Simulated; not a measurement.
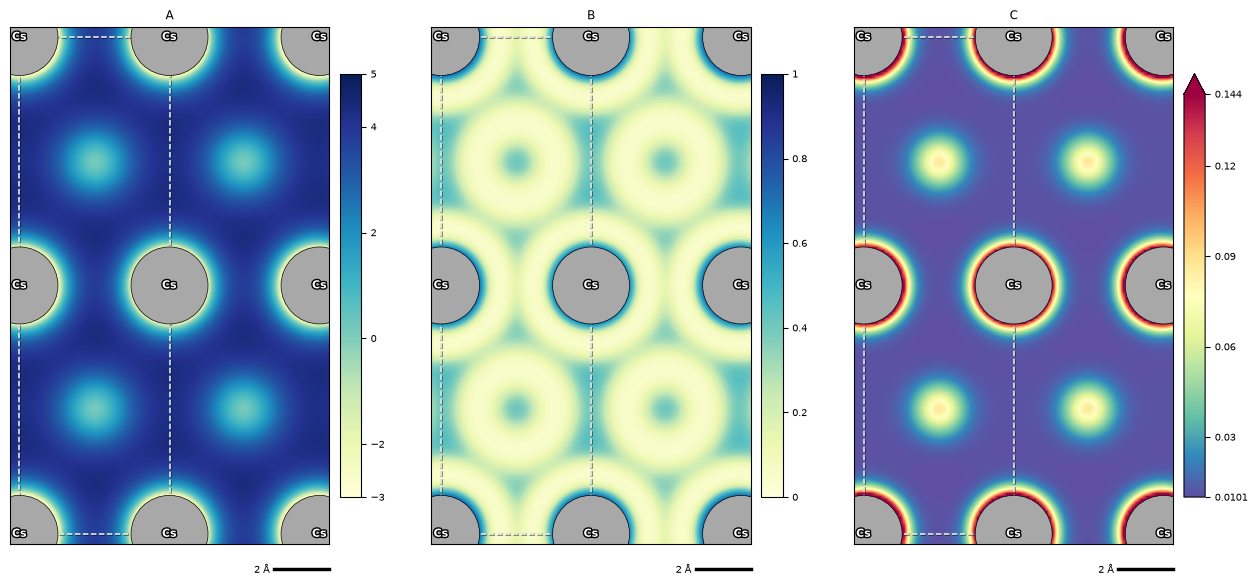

Cs: 3 fields on the (100) plane of the conventional cell, with unlabelled colour scales. Grey discs cover the atomic cores.

Space group P6₃/mmc; a cell that goes back to a database of computed crystals (as listed there, or changed since), not necessarily the ambient phase.

These are results of DFT PBE, scalar-relativistic, plane waves, PAW, not measurements.

### The panels show electron localisation function, electrostatic potential energy of an electron and valence pseudo-density in some order. Assign them.

Panel A: electrostatic potential energy of an electron (low next to the atoms, rising into the space between them). Panel B: electron localisation function. Panel C: valence pseudo-density. From the grid: Cs–Cs (5.46 Å): the density is about 0.01 e/Å³ at the midpoint; the ELF is about 0.15 at the midpoint (no localised pair shows between them).

Timing: a run of the PBE cell relaxation behind this (4 atoms in its input) took 95 s of wall time on one thread of Arm Neoverse V2, with a peak memory of 0.81 GiB. The host was shared, and the program was a development build.
